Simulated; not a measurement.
## Band-structure calculation of GaCuSe₂ (part 2 of 2)

GaCuSe₂ (8 atoms in the cell); DFT PBE, spin-orbit coupling, plane waves, PAW; cutoff 420 eV, 10×10×10 k-mesh, Gaussian smearing of 0.1 eV. The structure derives from an entry of the Crystallography Open Database.

Geometry of the input (Å; fractional positions):
```
-2.8361  2.8361  5.6303
2.8361  -2.8361  5.6303
2.8361  2.8361  -5.6303
Ga 0.5000  0.5000  0.0000
Ga 0.2500  0.7500  0.5000
Cu 0.0000  0.0000  0.0000
Cu 0.7500  0.2500  0.5000
Se 0.3750  0.3688  0.4938
Se 0.6312  0.1250  1.0062
Se 0.8750  0.8812  0.5062
Se 0.1188  0.6250  -0.0062
```

### Output, continued
```
  k-point 0: bands = ["-103.3815", "-103.3815", "-103.3814", "-103.3814", "-62.5361", "-62.5361", "-62.5360", "-62.5360", "-59.9543", "-59.9543", "-59.9542", "-59.9542", "-59.9393", "-59.9393", "-59.9393", "-59.9393", "-40.2392", "-40.2392", "-40.2392", "-40.2392", "-40.2392", "-40.2392", "-40.2391", "-40.2391", "-40.1694", "-40.1694", "-40.1694", "-40.1694", "-40.1694", "-40.1694", "-40.1693", "-40.1693", "-39.3580", "-39.3580", "-39.3580", "-39.3580", "-39.3579", "-39.3579", "-39.3578", "-39.3578", "-39.3052", "-39.3052", "-39.3051", "-39.3051", "-39.3051", "-39.3051", "-39.3050", "-39.3050", "-39.2666", "-39.2666", "-39.2665", "-39.2665", "-39.2665", "-39.2665", "-39.2664", "-39.2664", "-7.4033", "-7.4033", "-7.3971", "-7.3971", "-7.3419", "-7.3419", "-7.3190", "-7.3190", "-7.0121", "-7.0121", "-6.9294", "-6.9294", "-6.8949", "-6.8949", "-6.8668", "-6.8668", "-6.8625", "-6.8625", "-6.8494", "-6.8494", "-6.0817", "-6.0817", "-4.6424", "-4.6424", "-4.6412", "-4.6412", "-4.6282", "-4.6282", "0.8225", "0.8225", "2.0501", "2.0501", "3.3755", "3.3755", "3.7532", "3.7532", "3.9109", "3.9109", "4.2178", "4.2178", "4.2374", "4.2374", "4.7723", "4.7723", "4.8912", "4.8912", "5.0771", "5.0771", "5.1665", "5.1665", "5.2115", "5.2115", "6.1788", "6.1788", "6.2488", "6.2488", "6.3489", "6.3489", "6.5998", "6.5998", "6.6518", "6.6518", "6.7506", "6.7506", "6.7951", "6.7951", "8.1015", "8.1015", "8.2354", "8.2354", "8.2719", "8.2719", "8.3104", "8.3104", "10.2409", "10.2409", "10.3700", "10.3700", "12.1177", "12.1177", "12.2147", "12.2147", "12.5478", "12.5478", "12.8907", "12.8907", "13.0164", "13.0164", "13.0520", "13.0520", "13.2646", "13.2646", "14.5640", "14.5640", "14.6282", "14.6282", "14.9393", "14.9393"]
  k-point 1: bands = ["-103.3815", "-103.3815", "-103.3814", "-103.3814", "-62.5361", "-62.5361", "-62.5360", "-62.5360", "-59.9543", "-59.9543", "-59.9543", "-59.9543", "-59.9393", "-59.9393", "-59.9393", "-59.9393", "-40.2392", "-40.2392", "-40.2392", "-40.2392", "-40.2392", "-40.2392", "-40.2391", "-40.2391", "-40.1694", "-40.1694", "-40.1694", "-40.1694", "-40.1694", "-40.1694", "-40.1693", "-40.1693", "-39.3580", "-39.3580", "-39.3580", "-39.3580", "-39.3579", "-39.3579", "-39.3578", "-39.3578", "-39.3052", "-39.3052", "-39.3051", "-39.3051", "-39.3051", "-39.3051", "-39.3051", "-39.3050", "-39.2666", "-39.2666", "-39.2665", "-39.2665", "-39.2665", "-39.2665", "-39.2664", "-39.2663", "-7.4043", "-7.4030", "-7.4002", "-7.3919", "-7.3498", "-7.3360", "-7.3209", "-7.3205", "-7.0208", "-7.0014", "-6.9411", "-6.9212", "-6.8956", "-6.8952", "-6.8716", "-6.8651", "-6.8644", "-6.8618", "-6.8505", "-6.8501", "-6.0263", "-6.0262", "-4.6803", "-4.6795", "-4.6711", "-4.6692", "-4.6345", "-4.6318", "0.8634", "0.8699", "2.0129", "2.0422", "3.3097", "3.3418", "3.7176", "3.7441", "3.8636", "3.8713", "4.2209", "4.2442", "4.4070", "4.4455", "4.7546", "4.7880", "4.8532", "4.8685", "4.9767", "4.9927", "5.1316", "5.1607", "5.2271", "5.2590", "6.1723", "6.2268", "6.2826", "6.2910", "6.3499", "6.3892", "6.5103", "6.5723", "6.5909", "6.6829", "6.7557", "6.8073", "6.8519", "6.8619", "7.4950", "7.5067", "8.0917", "8.1169", "8.1936", "8.2074", "8.9926", "9.0156", "10.3340", "10.3355", "10.6903", "10.7189", "12.0116", "12.0338", "12.1267", "12.1586", "12.4904", "12.5590", "12.7451", "12.7558", "12.9053", "12.9323", "13.2308", "13.2519", "13.5585", "13.6221", "14.2582", "14.2818", "14.5348", "14.5658", "15.5437", "15.5913"]
  k-point 2: bands = ["-103.3815", "-103.3815", "-103.3814", "-103.3814", "-62.5361", "-62.5361", "-62.5360", "-62.5360", "-59.9543", "-59.9543", "-59.9543", "-59.9543", "-59.9393", "-59.9393", "-59.9393", "-59.9393", "-40.2392", "-40.2392", "-40.2392", "-40.2392", "-40.2392", "-40.2392", "-40.2391", "-40.2391", "-40.1694", "-40.1694", "-40.1694", "-40.1694", "-40.1694", "-40.1694", "-40.1693", "-40.1693", "-39.3580", "-39.3580", "-39.3580", "-39.3579", "-39.3579", "-39.3579", "-39.3578", "-39.3578", "-39.3052", "-39.3052", "-39.3051", "-39.3051", "-39.3051", "-39.3051", "-39.3050", "-39.3050", "-39.2666", "-39.2666", "-39.2665", "-39.2665", "-39.2665", "-39.2665", "-39.2664", "-39.2664", "-7.4077", "-7.4015", "-7.3998", "-7.3867", "-7.3577", "-7.3332", "-7.3264", "-7.3236", "-7.0263", "-6.9889", "-6.9566", "-6.9151", "-6.8979", "-6.8956", "-6.8796", "-6.8696", "-6.8652", "-6.8597", "-6.8530", "-6.8504", "-5.8713", "-5.8704", "-4.7805", "-4.7781", "-4.7559", "-4.7515", "-4.6434", "-4.6382", "0.9580", "0.9727", "1.8921", "1.9299", "3.1816", "3.1903", "3.7610", "3.8266", "3.8839", "3.9374", "4.0840", "4.1349", "4.6555", "4.6572", "4.7139", "4.7525", "4.8559", "4.8598", "4.8964", "4.9282", "5.1484", "5.1918", "5.2885", "5.3159", "6.2430", "6.2593", "6.3545", "6.3698", "6.4243", "6.4404", "6.4594", "6.5176", "6.6009", "6.6459", "6.8985", "6.8993", "6.9424", "6.9448", "7.0681", "7.1027", "7.8084", "7.8451", "8.0828", "8.1007", "9.5521", "9.6048", "10.3520", "10.3742", "11.3381", "11.3703", "11.8062", "11.8216", "12.2469", "12.2652", "12.3713", "12.4123", "12.6791", "12.7143", "13.1436", "13.1456", "13.3931", "13.3950", "13.6466", "13.7000", "14.4965", "14.5400", "14.9399", "14.9962", "16.3006", "16.3062"]
  k-point 101: bands = ["-103.3814", "-103.3814", "-103.3814", "-103.3814", "-62.5360", "-62.5360", "-62.5360", "-62.5360", "-59.9543", "-59.9543", "-59.9543", "-59.9543", "-59.9393", "-59.9393", "-59.9393", "-59.9393", "-40.2392", "-40.2392", "-40.2392", "-40.2392", "-40.2392", "-40.2392", "-40.2392", "-40.2392", "-40.1694", "-40.1694", "-40.1694", "-40.1694", "-40.1693", "-40.1693", "-40.1693", "-40.1693", "-39.3580", "-39.3580", "-39.3580", "-39.3580", "-39.3578", "-39.3578", "-39.3578", "-39.3578", "-39.3051", "-39.3051", "-39.3051", "-39.3051", "-39.3051", "-39.3051", "-39.3051", "-39.3051", "-39.2666", "-39.2666", "-39.2666", "-39.2666", "-39.2664", "-39.2664", "-39.2664", "-39.2664", "-7.3921", "-7.3921", "-7.3921", "-7.3921", "-7.3445", "-7.3445", "-7.3445", "-7.3445", "-6.9716", "-6.9716", "-6.9716", "-6.9716", "-6.8891", "-6.8891", "-6.8891", "-6.8891", "-6.8545", "-6.8545", "-6.8545", "-6.8545", "-5.4300", "-5.4300", "-5.4300", "-5.4300", "-4.6569", "-4.6569", "-4.6569", "-4.6569", "1.4212", "1.4212", "1.4212", "1.4212", "3.8307", "3.8307", "3.8307", "3.8307", "4.5420", "4.5420", "4.5420", "4.5420", "4.7207", "4.7207", "4.7207", "4.7207", "4.8605", "4.8605", "4.8605", "4.8605", "5.0920", "5.0920", "5.0920", "5.0920", "6.1581", "6.1581", "6.1581", "6.1581", "6.3868", "6.3868", "6.3868", "6.3868", "7.0088", "7.0088", "7.0088", "7.0088", "7.1279", "7.1279", "7.1279", "7.1279", "7.4215", "7.4215", "7.4215", "7.4215", "9.9586", "9.9586", "9.9586", "9.9586", "10.2340", "10.2340", "10.2340", "10.2340", "11.1392", "11.1392", "11.1392", "11.1392", "12.0986", "12.0986", "12.0986", "12.0986", "14.7590", "14.7590", "14.7590", "14.7590", "15.2682", "15.2682", "15.2682", "15.2682", "15.7038", "15.7038"]
--- Löwdin populations: 8 sites ---
  site symbol       q [e]
     0     Ga     12.8149
     1     Ga     12.8149
     2     Cu     18.4345
     3     Cu     18.4345
     4     Se     16.2642
     5     Se     16.2642
     6     Se     16.2642
     7     Se     16.2642
  spilling = 0.003473 (of n_electrons = 128.000000)
```

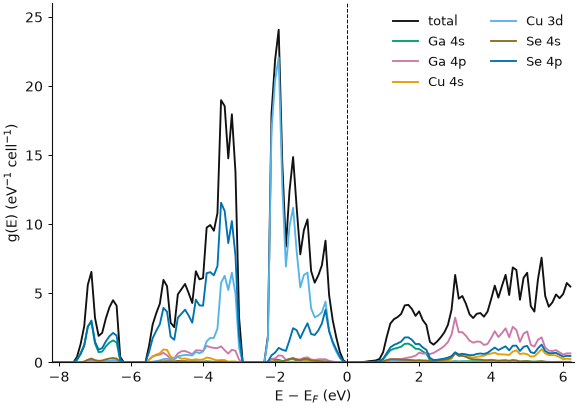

Density of states (projected on Löwdin-orthogonalised atomic shells), with energies from the Fermi level.

Cost: the PBE single point with spin-orbit coupling behind this (8 atoms in its input) took 8.4 min on 4 threads of Arm Neoverse V2, with a peak memory of 5.2 GiB. The command was `dft run input.yaml --threads 4 --pin off --max-ram 10240MiB --backend cpu --events-out ev --progress --plain --runs-dir out`. The host was shared, so the time is rough. The program was a development build.
